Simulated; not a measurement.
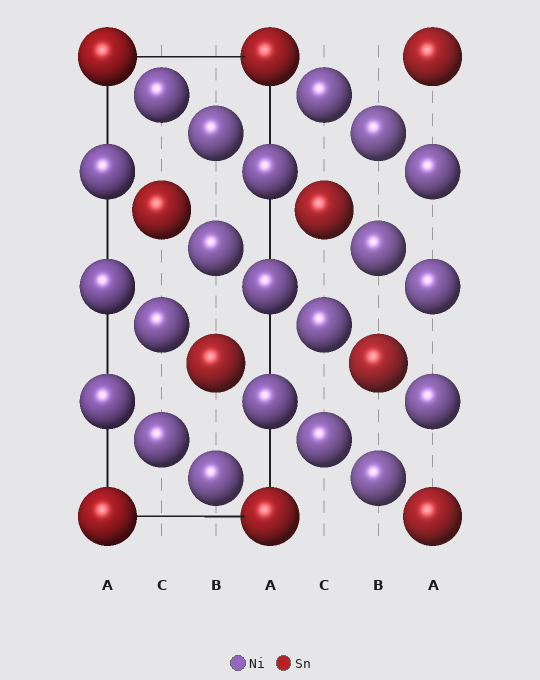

The picture looks along a close-packed row of the hexagonal mesh; [111] points upwards. The dashed lines mark the three columns A (0, 0), B (1/3, 2/3) and C (2/3, 1/3). The box is the hexagonal cell of the face-centred cubic lattice. The sequence starts with the first layer at or above the cell's origin.

The compound is Ni₃Sn, taken as the input geometry of an electronic-structure calculation (not necessarily at equilibrium).

Question: List the layers of one repeat.

Answer: Sn(A) – Ni(B) – Ni(C) – Ni(A) – Sn(B) – Ni(C) – Ni(A) – Ni(B) – Sn(C) – Ni(A) – Ni(B) – Ni(C) (twelve layers in 10.16 Å).

Timing: the calculation behind this (4 atoms in its input) took 82 s on one thread (processor not recorded). The program was a development build.
